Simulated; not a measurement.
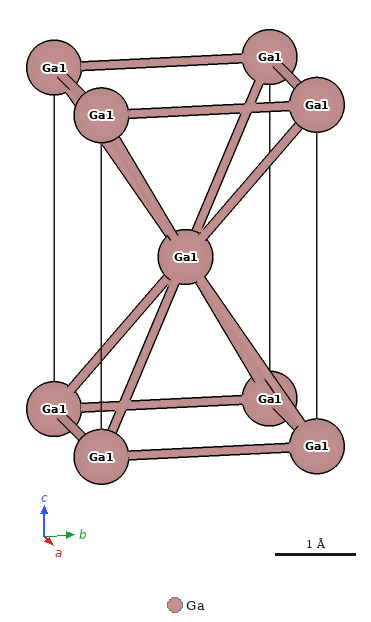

Fig. 1: The structure as given in the input (ball-and-stick view of the cell 2 times as large as that of the calculation, set on its symmetry axes, seen slightly off an axis; atoms are numbered from 1 in the order of the input). Near neighbours in the crystal (not all of them lie inside the picture): Ga has 12 Ga at 2.78 to 2.96 Å.

## Run report: Ga, field-gradient calculation

Ga (I4/mmm, 1 atom in the cell), computed with DFT, PBE, PAW with the program's default frozen-core files, scalar-relativistic, no spin polarisation.

The structure derives from an entry of the Crystallography Open Database. Its volume is 0.97 times that of the source entry. It belongs to a series of runs on one base structure; here: volume scaled by 0.975, PAW files. Figures and captions count atoms from 1; the log counts them from 0 in places.

## The program's output
```
Warning: crystal.symmetry: narrowed to the stabiliser of the k-point mesh — unitary ops 16 → 4; excluded 12 operations that carry a point of the 14×14×16 mesh (shift [0, 0, 0]) off the mesh (the run samples exactly the mesh kpoints.mp_grid names, as under crystal.symmetry.detect: false, and its converged state has the mesh's symmetry, not the crystal's; ε∞, the Born charges and the force constants of a linear response (`dielectric:` by the response, `phonons.method: dfpt`) are averaged over those of the crystal's operations that the state keeps within a tolerance, where `mesh_tensors`, `unaveraged_element` or `gamma_mean_max_change_ev_ang2` stands beside them; a row that `dielectric.field_direction` solves alone is averaged likewise, with nothing beside; a Γ-centred mesh of equal divisions is mapped onto itself by every operation and keeps the whole group, as does a half-shifted one under kpoints.further_shifts: images)
Engine: dft, aarch64-unknown-linux-gnu
Pseudopotentials: kind: paw
Pseudopotential: Ga, paw, valence charge 13, recommended cutoff 420 eV (normal), Ga.paw
Functional definition: PBE
  parameter kappa = 0.804
  parameter beta = 0.06672455060314922
  exchange = pbe_x(kappa = kappa, mu = beta*pi^2/3)
  correlation = pbe_c(beta = beta)
Crystal: 1 atoms, lattice volume = 17.136 Å³
Basis set: ecut = 420 eV, 339 PW (Γ), exchange–correlation on 40×40×40 points (8 copies of the dense FFT grid, shifted against one another)
Bands: 11, of which v1, the nominal top of the filled ones, is band 7 counted from 1 (6 counted from 0)
Symmetry: 4 space group operations
k-points: 849 of 3136
Non-local potential: Ga, projectors of the file, l = 0: 2, l = 1: 2, l = 2: 3, l = 3: 1
PAW form: soft (Blöchl's): semilocal exchange-correlation on the pseudo side does not see the compensation charge
PAW one-centre angular grid: Ga, 590 points (default); XC on 64 Gauss nodes
Initial density: superposition of atomic densities (neutral atoms: chi_scale 0, normalization atom), corrected by the library's trained network
Initial wavefunctions: pseudopotential atomic-orbital guess
Functional: x = pbe(κ = 0.804, μ = 0.2195149727645171), c = pbe(β = 0.06672455060314922)
SCF iter   1: F=—  HF=-3782.969987 eV  |F-HF|=—  |Δ(HF+E_count)|=         —  Δρ=9.37e-4  dr2=6.83e-5  ethr=1.77e-3  ⟨swp⟩=5.1  Hψ=55928  notcnv=0
preconditioner: auto → none  [metal: Δε(μ)=0.038 eV  Ē_g=22.227 eV  σ=0.050 eV  W_gap=0.18  n_scr=0 (ndim 8)  ℏωp=32.3 eV  f_vac=0.000  D(μ)=0.32/eV (n_scr^D=0)]
SCF iter   2: F=—  HF=-3782.969894 eV  |F-HF|=—  |Δ(HF+E_count)|=   9.30e-5  Δρ=6.33e-4  dr2=3.29e-5  ethr=5.25e-7  ⟨swp⟩=2.0  Hψ=20990  notcnv=0
SCF iter   3: F=—  HF=-3782.969885 eV  |F-HF|=—  |Δ(HF+E_count)|=   9.00e-6  Δρ=3.24e-4  dr2=7.54e-6  ethr=2.53e-7  ⟨swp⟩=2.0  Hψ=13277  notcnv=0  defer=1
SCF iter   4: F=—  HF=-3782.969902 eV  |F-HF|=—  |Δ(HF+E_count)|=   1.61e-5  Δρ=1.33e-4  dr2=1.70e-6  ethr=5.80e-8  ⟨swp⟩=2.0  Hψ=14555  notcnv=0  defer=1
SCF iter   5: F=—  HF=-3782.969900 eV  |F-HF|=—  |Δ(HF+E_count)|=   1.35e-6  Δρ=4.50e-5  dr2=1.87e-7  ethr=1.31e-8  ⟨swp⟩=2.0  Hψ=13277  notcnv=0  defer=1
SCF iter   6: F=-3782.969900 eV  HF=-3782.969900 eV  |F-HF|=2.17e-8  |Δ(HF+E_count)|=   1.42e-7  Δρ=1.16e-5  dr2=1.19e-8  ethr=7.69e-10  ⟨swp⟩=8.6  Hψ=55886  notcnv=0
SCF 1 converged in 6 iterations: F = -3782.969900 eV  dr2 = 1.19e-8
  greatest PAW one-centre occupation: 0.994 electrons in one spin orbital (limit 2), on the Ga atom at site 0 (counted from 0), in its partial waves of l = 2
```

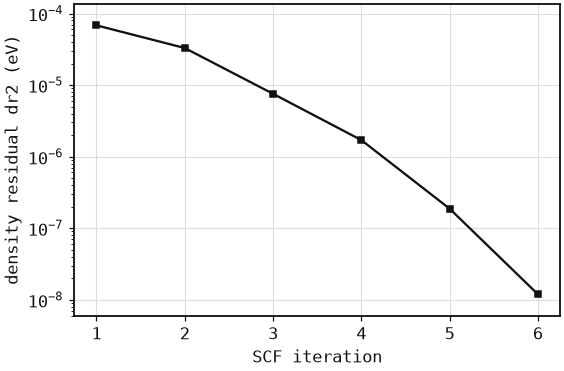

Fig. 2: Convergence of the self-consistent field: density residual dr2 against the SCF iteration. The residual falls at every step.

```
SCF converged after 6 iterations
Free energy (F): -3782.969900 eV
Harris-Foulkes:  -3782.969900 eV  (|F-HF|=2.17e-8)
Internal energy: -3782.967246 eV  (E = F + TS)
E sigma→0 (E₀):  -3782.968573 eV
Entropy (-TS):   -0.002654 eV (-2.654 meV/atom)
Fermi energy:    11.118587 eV
--- Per-component energies (eV) ---
  E_band       = -19.033390
  E_kinetic    = 115.666838
  E_local      = -1713.171351  (includes V_loc(G=0)·N_el)
  E_nonlocal   = 422.342547
  E_hartree    = 810.378127
  E_xc         = -69.952941
  E_vxc        = -58.921281  (∫ρ·V_xc dr)
  E_paw        = -1985.582541  (= ΣΔE_a)
  E_vpaw       = -405.699998  (= ΣTr[D̂ρ^β])
  E_aug_tail   = -0.000127  (compensation charges beyond the density's cutoff)
  E_ewald      = -1362.647797
  E_smearing   = -0.002654  (= −TS)
  E_closure    = 0.000000  (closes the sum)
  Σ components = -3782.969900   (vs F -3782.969900, Δ=0.00e0)
--- Forces (eV/Å), atoms counted from 1 ---
  atom   1  Ga     0.00000000    -0.00000000     0.00000000
  max |Σ_I F_I| component: 7.40e-32 eV/Å
--- Stress (GPa, compression-positive) ---
        6.398787       0.039269       0.103260
        0.039269       6.398787       0.103260
        0.103260       0.103260       5.685725
  P = ⅓ Tr σ = 6.1611 GPa (61.611 kbar)
--- PAW observables at the nuclei: V_zz in 10²¹ V/m², potentials from the cell's mean, atoms counted from 1 ---
  atom   1  Ga V_zz =    +2.193571   η = 0.0452   by run symmetry: allowed
            electrostatic potential = -4134.613283 V   contact ρ = 187442.591312 e/Å³
--- Band table (eV; the first three rows and the last of 849) ---
  k-point 0: bands = ["-4.0003", "-3.8596", "-3.8591", "-3.8338", "-3.6865", "-0.7289", "24.4051", "24.4055", "24.4761", "27.5659", "27.6327"]
  k-point 1: bands = ["-3.9841", "-3.8689", "-3.8521", "-3.8283", "-3.6944", "-0.5744", "23.1836", "23.5093", "23.8807", "25.8411", "29.0336"]
  k-point 2: bands = ["-3.9375", "-3.8952", "-3.8317", "-3.8164", "-3.7170", "-0.1075", "21.3169", "21.8399", "22.7113", "24.0827", "29.6759"]
  k-point 848: bands = ["-4.1536", "-4.0695", "-3.6166", "-3.6078", "-3.6073", "7.2615", "7.2819", "17.7563", "17.7565", "20.9284", "21.8966"]
```

## File rho_z.tsv
```
# z_ang	rho[e/angstrom^3]
# format = dft-planar-average/11
# lattice	-1.392201123	1.392201123	2.210268022
# lattice	1.392201123	-1.392201123	2.210268022
# lattice	1.392201123	1.392201123	-2.210268022
# sites	1
# site	31	0.000000000	0.000000000	0.000000000
0.000000	2.038827e0
0.148001	1.866494e0
0.296002	1.449692e0
0.444003	9.945134e-1
0.592004	6.480819e-1
0.740006	4.389398e-1
0.888007	3.281020e-1
1.036008	2.705615e-1
1.184009	2.391302e-1
1.332010	2.226799e-1
1.480011	2.175383e-1
1.628012	2.226799e-1
1.776013	2.391302e-1
1.924015	2.705615e-1
2.072016	3.281020e-1
2.220017	4.389398e-1
2.368018	6.480819e-1
2.516019	9.945134e-1
2.664020	1.449692e0
2.812021	1.866494e0
```

## File v_z.tsv
```
# z_ang	v_es[eV]	v_tot[eV]
# format = dft-planar-average/11
# xc	pbe
# density_cutoff_ev	1680
# datasets	Ga=:simpson_from_first_knot:soft
# lattice	-1.392201123	1.392201123	2.210268022
# lattice	1.392201123	-1.392201123	2.210268022
# lattice	1.392201123	1.392201123	-2.210268022
# sites	1
# site	31	0.000000000	0.000000000	0.000000000
0.000000	3.774245e0	-7.817831e0
0.148001	3.856208e0	-7.697134e0
0.296002	4.100941e0	-7.334826e0
0.444003	4.505108e0	-6.736112e0
0.592004	5.061296e0	-5.917939e0
0.740006	5.759906e0	-4.909421e0
0.888007	6.583790e0	-3.767667e0
1.036008	7.488189e0	-2.587973e0
1.184009	8.365400e0	-1.506182e0
1.332010	9.040361e0	-7.020721e-1
1.480011	9.303782e0	-3.930267e-1
1.628012	9.040361e0	-7.020721e-1
1.776013	8.365400e0	-1.506182e0
1.924015	7.488189e0	-2.587973e0
2.072016	6.583790e0	-3.767667e0
2.220017	5.759906e0	-4.909421e0
2.368018	5.061296e0	-5.917939e0
2.516019	4.505108e0	-6.736112e0
2.664020	4.100941e0	-7.334826e0
2.812021	3.856208e0	-7.697134e0
```

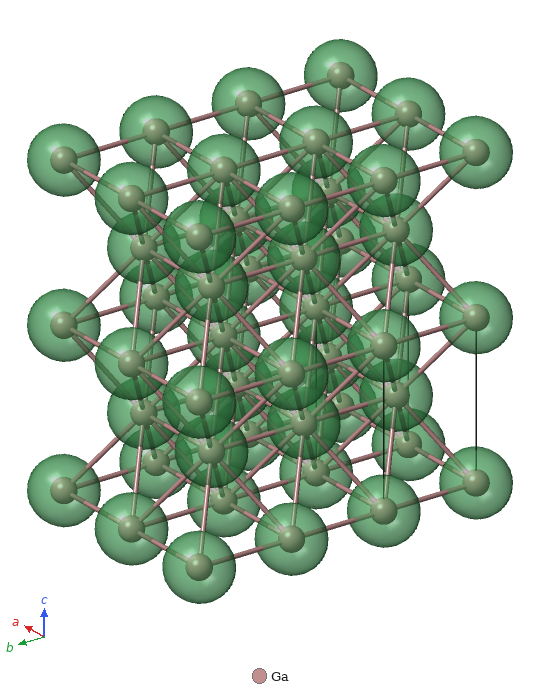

Fig. 3: Isosurface of the valence electron density at 0.5 e/Å³ (green), seen at an oblique angle. Sticks mark near contacts. The outline is the cell set on symmetry axes. At this value the density breaks into separate islands; it holds about 75 % of the electrons treated as valence (semicore included). It is pinched off along the Ga–Ga (2.78 Å) and Ga–Ga (2.96 Å) contacts. On the grid the lowest density along these lines, outside the cores, is 0.23 e/Å³ (Ga–Ga, 2.78 Å) and 0.18 e/Å³ (Ga–Ga, 2.96 Å). The fields are those of the smooth PAW valence density.

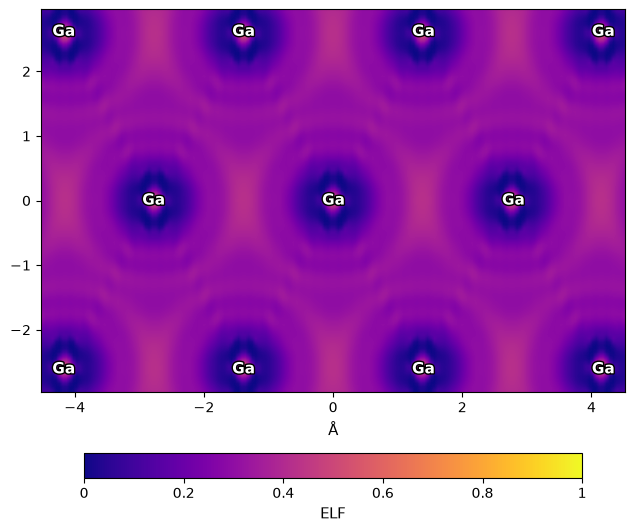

Fig. 4: Electron localisation function on the (101) plane of the conventional cell. Ga–Ga (2.78 Å): the ELF is about 0.40 at the midpoint, as expected for nearly free electrons, as in a simple metal. Ga–Ga (2.96 Å): the ELF is about 0.30 at the midpoint; no localised pair between them. The strong features right at Ga lie inside the PAW spheres (semicore, d or f shells) and say nothing about bonding.

The run was set up as follows.

## The input
```yaml
crystal:
  lattice:
    - [-1.3922011228, 1.3922011228, 2.210268022]
    - [1.3922011228, -1.3922011228, 2.210268022]
    - [1.3922011228, 1.3922011228, -2.210268022]
  atoms:
    - { symbol: Ga, position: [0.0, 0.0, 0.0] }
kpoints:
  mp_grid: { grid: [14, 14, 16] }
scf:
  occupations: { method: fermi_dirac, width: 0.05 }
hamiltonian:
  xc: pbe
  pseudopotentials: { kind: paw }
output:
  forces: true
  stress: true
  eigenvalues: true
  efg: { contact_densities: true }
  write_density: true
  write_potential: true
  elf: true
  volumetric_format: npy
```

Run as:
```bash
dft run input.yaml --threads 1 --pin off --max-ram 3072MiB --backend cpu --events-out ev --progress --plain --runs-dir out
```

## Key numbers

```tsv
quantity	value
outcome	converged
space group (tolerance 0.01 Å)	I4/mmm (139)
electrons treated	13
free energy	−3782.9699 eV
Fermi energy	11.119 eV
pressure	6.16 GPa
field gradient V_zz (10²¹ V/m²)	Ga 2.19
largest force (length of the vector)	under 0.001 eV/Å
hardware	1 thread of Arm Neoverse V1, 24 GiB of memory available, shared host
wall time	15 s
peak memory	0.47 GiB
```

## Notes

The program warns: the k-point mesh lowers the symmetry that the run can use. The cell is under a pressure of 6.2 GPa at this level, so it is not at its volume of zero pressure.
